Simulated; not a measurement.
**TiN: single-point calculation**

System: TiN (Fm-3m, 2 atoms in the cell).
Method: DFT PBEsol, scalar-relativistic, plane waves, PAW, no spin polarisation.

The structure derives from an entry of the Crystallography Open Database. It belongs to a series of runs on one base structure; here: volume × 0.94. Figures and captions count atoms from 1; the log counts them from 0 in places.

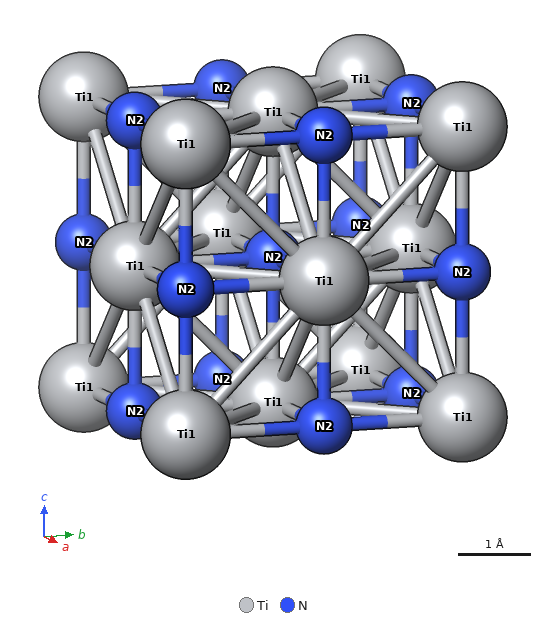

Figure 1. The structure (ball-and-stick view of the cell 4 times as large as that of the calculation, set on its symmetry axes, seen slightly off an axis; atoms are numbered from 1 in the order of the input).

### Input file
```yaml
crystal:
  lattice:
    - [0.0, 2.0590570544, 2.0590570544]
    - [2.0590570544, 0.0, 2.0590570544]
    - [2.0590570544, 2.0590570544, 0.0]
  atoms:
    - { symbol: Ti, position: [0.0, 0.0, 0.0] }
    - { symbol: "N", position: [0.5, 0.5, 0.5] }
basis:
  ecutwfc: 420
kpoints:
  mp_grid: { grid: [18, 18, 18] }
hamiltonian:
  xc: pbesol
scf:
  occupations: { method: gaussian, width: 0.1 }
output:
  forces: true
  stress: true
  eigenvalues: true
```

Hardware: 1 thread of Intel Xeon @ 2.50GHz (Skylake/Cascade Lake), 192 GiB of memory available, shared host.

Launched with:
```bash
dft run input.yaml --threads 1 --pin off --max-ram 2560MiB --backend cpu --events-out ev --progress --plain --runs-dir out
```

### What the program printed
```
Engine: dft, x86_64-unknown-linux-gnu
Pseudopotentials: kind: paw
Pseudopotential: Ti, paw, valence charge 12, recommended cutoff 420 eV (normal), Ti.paw
Pseudopotential: N, paw, valence charge 5, recommended cutoff 420 eV (normal), N.paw
Functional definition: PBEsol
  exchange = pbesol_x
  correlation = pbesol_c
Crystal: 2 atoms, lattice volume = 17.460 Å³
Basis set: ecut = 420 eV, 331 PW (Γ), exchange–correlation on 40×40×40 points (8 copies of the dense FFT grid, shifted against one another)
Bands: 13, of which v1, the nominal top of the filled ones, is band 9 counted from 1 (8 counted from 0)
Symmetry: 48 space group operations
Space group: Fm-3m (ITA 225), of the structure as read, at distance tolerance 2.6e-5 Å
k-points: 195 of 5832
Non-local potential: Ti, projectors of the file, l = 0: 3, l = 1: 2, l = 2: 3, l = 3: 1
Non-local potential: N, projectors of the file, l = 0: 2, l = 1: 2, l = 2: 1
PAW form: soft (Blöchl's): semilocal exchange-correlation on the pseudo side does not see the compensation charge
PAW frozen core: Ti, regenerated for the run's functional, and the local potential with it (the file was generated under x = pbe(κ = 0.804, μ = 0.2195149727645171), c = pbe(β = 0.06672455060314922))
PAW frozen core: N, regenerated for the run's functional, and the local potential with it (the file was generated under x = pbe(κ = 0.804, μ = 0.2195149727645171), c = pbe(β = 0.06672455060314922))
PAW one-centre angular grid: Ti, 590 points (default); XC on 64 Gauss nodes
PAW one-centre angular grid: N, 110 points (default); XC on 64 Gauss nodes
Initial density: superposition of atomic densities (neutral atoms: chi_scale 0, normalization atom), corrected by the library's trained network
Initial wavefunctions: pseudopotential atomic-orbital guess
Functional: x = pbesol(κ = 0.804, μ = 0.12345679012345678), c = pbesol(β = 0.046)
SCF iter   1: F=—  HF=-2856.162761 eV  |F-HF|=—  |Δ(HF+E_count)|=         —  Δρ=1.29e-2  dr2=2.62e-2  ethr=1.77e-3  ⟨swp⟩=4.4  Hψ=12355  notcnv=0
preconditioner: auto → none  [metal: Δε(μ)=0.041 eV  Ē_g=20.905 eV  σ=0.100 eV  W_gap=0.23  n_scr=8 (ndim 8)  ℏωp=34.4 eV  f_vac=0.000  D(μ)=0.72/eV (n_scr^D=8)  sad-step TF]
SCF iter   2: F=—  HF=-2856.157666 eV  |F-HF|=—  |Δ(HF+E_count)|=   5.10e-3  Δρ=7.28e-3  dr2=9.62e-3  ethr=1.54e-4  ⟨swp⟩=1.9  Hψ=4514  notcnv=0  defer=52
SCF iter   3: F=—  HF=-2856.155575 eV  |F-HF|=—  |Δ(HF+E_count)|=   2.09e-3  Δρ=9.59e-4  dr2=1.84e-4  ethr=5.66e-5  ⟨swp⟩=2.1  Hψ=3056  notcnv=0  defer=54
SCF iter   4: F=—  HF=-2856.155546 eV  |F-HF|=—  |Δ(HF+E_count)|=   2.90e-5  Δρ=8.37e-5  dr2=9.44e-7  ethr=1.08e-6  ⟨swp⟩=2.1  Hψ=3004  notcnv=0  defer=54
SCF iter   5: F=—  HF=-2856.155544 eV  |F-HF|=—  |Δ(HF+E_count)|=   1.32e-6  Δρ=9.93e-6  dr2=1.21e-8  ethr=5.55e-9  ⟨swp⟩=2.0  Hψ=3301  notcnv=0  defer=54
SCF iter   6: F=-2856.155544 eV  HF=-2856.155544 eV  |F-HF|=2.24e-10  |Δ(HF+E_count)|=   1.55e-9  Δρ=1.56e-6  dr2=2.90e-10  ethr=7.14e-11  ⟨swp⟩=3.0  Hψ=8805  notcnv=0
SCF 1 converged in 6 iterations: F = -2856.155544 eV  dr2 = 2.90e-10
  greatest PAW one-centre occupation: 0.999 electrons in one spin orbital (limit 2), on the Ti atom at site 0 (counted from 0), in its partial waves of l = 0
```

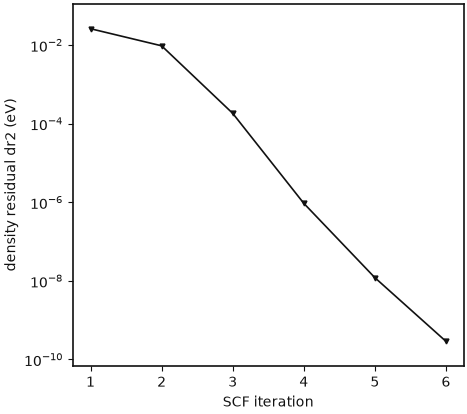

Figure 2. Convergence of the self-consistent field: density residual dr2 against the SCF iteration. The residual falls at every step.

```
SCF converged after 6 iterations
Free energy (F): -2856.155544 eV
Harris-Foulkes:  -2856.155544 eV  (|F-HF|=2.24e-10)
Internal energy: -2856.151891 eV  (E = F + TS)
E sigma→0 (E₀):  -2856.153717 eV
Entropy (-TS):   -0.003654 eV (-1.827 meV/atom)
Fermi energy:    18.771957 eV
--- Per-component energies (eV) ---
  E_band       = -64.518679
  E_kinetic    = 411.581003
  E_local      = -728.228269  (includes V_loc(G=0)·N_el)
  E_nonlocal   = 52.944077
  E_hartree    = 295.633391
  E_xc         = -160.090845
  E_vxc        = -202.726275  (∫ρ·V_xc dr)
  E_paw        = -1144.854361  (= ΣΔE_a)
  E_vpaw       = -189.356567  (= ΣTr[D̂ρ^β])
  E_aug_tail   = 0.000193  (compensation charges beyond the density's cutoff)
  E_ewald      = -1583.304562
  E_core_change = 0.167483  (= ΣΔE_core)
  E_smearing   = -0.003654  (= −TS)
  E_closure    = 0.000000  (closes the sum)
  Σ components = -2856.155544   (vs F -2856.155544, Δ=0.00e0)
--- Forces (eV/Å), atoms counted from 1 ---
  atom   1  Ti    -0.00000000     0.00000000    -0.00000000
  atom   2  N      0.00000000     0.00000000     0.00000000
  max |Σ_I F_I| component: 8.48e-30 eV/Å
--- Stress (GPa, compression-positive) ---
       21.169887      -0.000000       0.000000
       -0.000000      21.169887       0.000000
        0.000000       0.000000      21.169887
  P = ⅓ Tr σ = 21.1699 GPa (211.699 kbar)
--- Band table (eV; the first three rows and the last of 195) ---
  k-point 0: bands = ["-38.6712", "-14.6860", "-14.6860", "-14.6860", "1.1752", "16.6332", "16.6332", "16.6332", "18.0584", "18.0584", "18.0584", "19.4437", "19.4437"]
  k-point 1: bands = ["-38.6668", "-14.7157", "-14.6883", "-14.6883", "1.2472", "16.2280", "16.3194", "16.3194", "18.1697", "18.1697", "18.2882", "19.7630", "19.7630"]
  k-point 2: bands = ["-38.6540", "-14.8003", "-14.6947", "-14.6947", "1.4570", "15.3816", "15.6790", "15.6790", "18.4015", "18.4015", "18.6643", "20.5133", "20.5133"]
  k-point 194: bands = ["-38.4743", "-15.2487", "-15.1678", "-15.0052", "3.2070", "12.9055", "13.0494", "13.1114", "19.3660", "20.2494", "21.5718", "22.4988", "23.2224"]
```

### Summary

```tsv
quantity	value
outcome	converged
space group (tolerance 0.01 Å)	Fm-3m (225)
electrons treated	17
free energy	−2856.1555 eV
Fermi energy	18.772 eV
gap on the k-point mesh	none (metallic)
pressure	21.17 GPa
largest force (length of the vector)	under 0.001 eV/Å
wall time	4.8 s
peak memory	0.39 GiB
```

### Notes

The cell holds an odd number of electrons but the run has no spin polarisation. The cell is under a pressure of 21 GPa at this level, so it is not at its volume of zero pressure.
